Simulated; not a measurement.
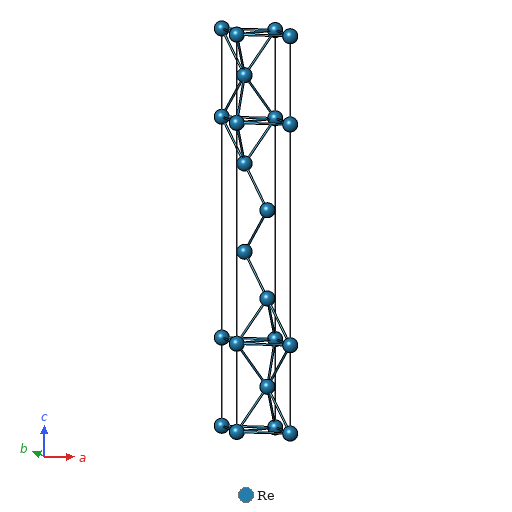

System: Re, space group R-3m (No. 166). The picture shows the conventional cell.

The given structure:
```
Re
1.0
     1.38392    0.79901    6.69861
    -1.38392    0.79901    6.69861
     0.00000   -1.59802    6.69861
Re
3
Direct
  0.00000 0.00000 0.00000
  0.22217 0.22217 0.22217
  0.77783 0.77783 0.77783
```

One of the inputs:
```
crystal:
  lattice:
    - [1.3839231524, 0.7990084046, 6.6986080885]
    - [-1.3839231524, 0.7990084046, 6.6986080885]
    - [0.0, -1.5980168092, 6.6986080885]
  atoms:
    - { symbol: Re, position: [0.0, 0.0, 0.0] }
    - { symbol: Re, position: [0.22217388, 0.22217388, 0.22217388] }
    - { symbol: Re, position: [0.77782612, 0.77782612, 0.77782612] }
kpoints:
  mp_grid: { grid: [15, 15, 15] }
  band_path:
    path:
      - [0.0, 0.0, 0.0]
      - [0.5, 0.5, 0.5]
      - [0.823848225, 0.176151775, 0.5]
      - [0.5, -0.176151775, 0.176151775]
      - [0.5, 0.0, 0.0]
      - [0.0, 0.0, 0.0]
      - [0.3380758875, -0.3380758875, 0.0]
      - [0.6619241125, 0.0, 0.3380758875]
      - [0.5, 0.0, 0.5]
    npoints: 14
scf:
  occupations: { method: fermi_dirac, width: 0.05 }
hamiltonian:
  xc: pbe
  pseudopotentials: { kind: all_electron, lapw: { basis_error: 0.0005 } }
output:
  forces: true
  stress: true
  eigenvalues: true
  fatbands: true
  populations: true
  dos: { projected: true, de: 0.2, e_range: [-14, 8] }
```

Launched with:
```bash
dft run input.yaml --threads 1 --pin off --max-ram 6144MiB --backend cpu --events-out ev --progress --plain --runs-dir out
```

Computed with an electronic-structure code: periodic Kohn-Sham DFT of a crystal at fixed atoms, scaled to the stated factor times the given cell; pressure positive in compression, energy less spherical unpolarised free atoms. Level: PBE.

| setting | value |
| --- | --- |
| method | all-electron LAPW |
| relativity | scalar |
| k mesh | 15×15×15 |
| occupations | Fermi–Dirac |
| smearing width | 0.05 eV |
| basis error target | 0.5 (meV/atom) |
| nucleus | Gaussian |

V(given) is 14.81 Å³/atom.

What does the calculation give for the energy less free atoms and pressure against V/V(given)? The V/V(given) takes the values 0.94, 0.98, 1.00, 1.01, 1.04.

A third-order Birch–Murnaghan fit gives V0 = 14.96 Å³/atom, B0 = 363 GPa and B′ = 4.5. The energy less free atoms is −11.4402 eV/atom at V/V(given) 0.94 and −11.5185 eV/atom at 1.04; the lowest computed point is at V/V(given) 1.01 (−11.5328 eV/atom), and no other minimum shows among the points. The pressure falls from 30.5 GPa at V/V(given) 0.94 to −10.0 GPa at 1.04, and changes sign near 1.01.

```tsv
V/V(given)	energy less free atoms (eV/atom)	pressure (GPa)
0.94	-11.4402	30.5
0.98	-11.5171	11.7
1.00	-11.5311	3.7
1.01	-11.5328	0.0
1.04	-11.5185	-10.0
```

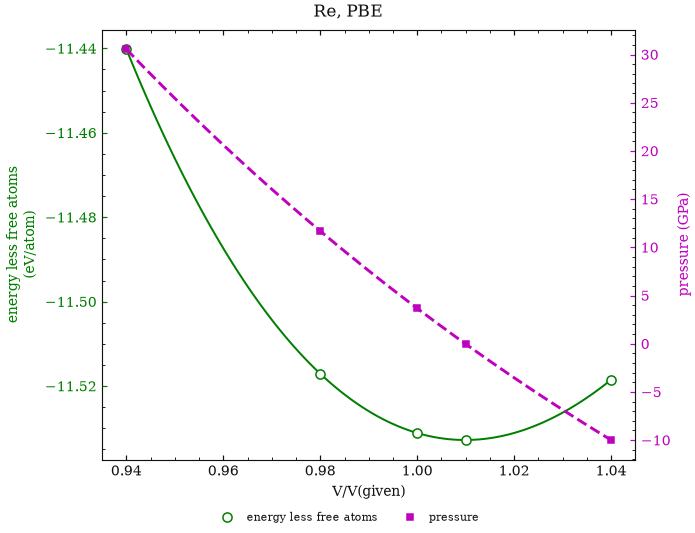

Limits of the calculation: no spin-orbit coupling on heavy atoms; the atomic fractions, and in a volume scan the shape, are frozen while scaling, which makes layered, chain and framework solids too stiff.

Time and hardware: 5 timed runs behind this (inputs of 3 atoms) needed 6 to 8 min of wall time each (median 6.2 min), on one thread of Intel Xeon Platinum 8375C (Ice Lake) or Intel Xeon Platinum 8488C (Sapphire Rapids). The hosts were shared, and the program was a development build.
